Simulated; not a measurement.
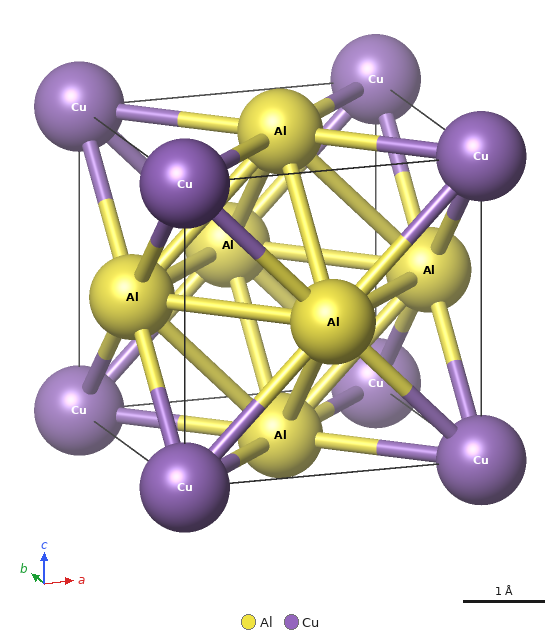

This is a symmetric starting cell of Al$_{3}$Cu. The picture is a ball-and-stick view of the cell of the calculation, seen slightly off an axis.

Theory: DFT PBEsol, scalar-relativistic, plane waves, PAW. Settings: plane-wave cutoff 420 eV; k-point mesh 10 × 10 × 10; occupations gaussian; smearing width 0.1 eV; no spin polarisation.

Now this is done to it. The cell is strained by −2.5 % along a and +0.5 % across it (volume −1.5 %), the atoms keeping their fractional coordinates. No relaxation follows. The starting cell wasn't computed here and needn't be at equilibrium, so the pressure needn't be due to the change alone.

The input:
```yaml
crystal:
  lattice:
    - [3.8268320552, 0.0, 0.0]
    - [0.0, 3.9445565852, 0.0]
    - [0.0, 0.0, 3.9445565852]
  atoms:
    - { symbol: Al, position: [0.0, 0.5, 0.5] }
    - { symbol: Al, position: [0.5, 0.0, 0.5] }
    - { symbol: Al, position: [0.5, 0.5, 0.0] }
    - { symbol: Cu, position: [0.0, 0.0, 0.0] }
basis:
  ecutwfc: 420
kpoints:
  mp_grid: { grid: [10, 10, 10] }
hamiltonian:
  xc: pbesol
scf:
  occupations: { method: gaussian, width: 0.1 }
output:
  forces: true
  stress: true
  eigenvalues: true
```

Run as
```bash
dft run input.yaml --threads 1 --pin off --max-ram 1331MiB --backend cpu --events-out ev --progress --plain --runs-dir out
```

Predict the response.

The pressure is −0.9 GPa (not all of it need come from the change, since the unchanged cell can be under pressure at this level too). The principal stresses (compression positive) are 1.7 GPa along a and −2.2 GPa across it. All forces vanish by symmetry. Near-neighbour distances before and after: Al–Cu 2.775 → 2.748 to 2.789 Å, Al–Al 2.775 → 2.748 to 2.789 Å. The space group (tolerance 0.01 Å) goes from Pm-3m (No. 221) to P4/mmm (No. 123).

The changed structure in the same view:

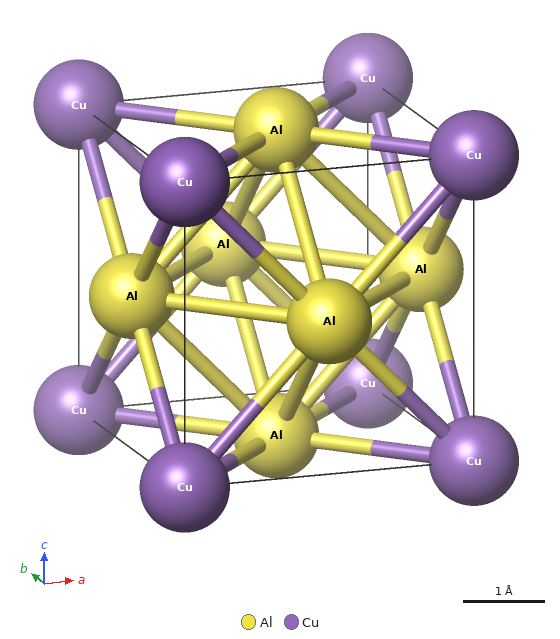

Run time: the PBEsol single point behind this (4 atoms in its input) took 3.4 s of wall time on one thread (processor not recorded). The program was a development build.
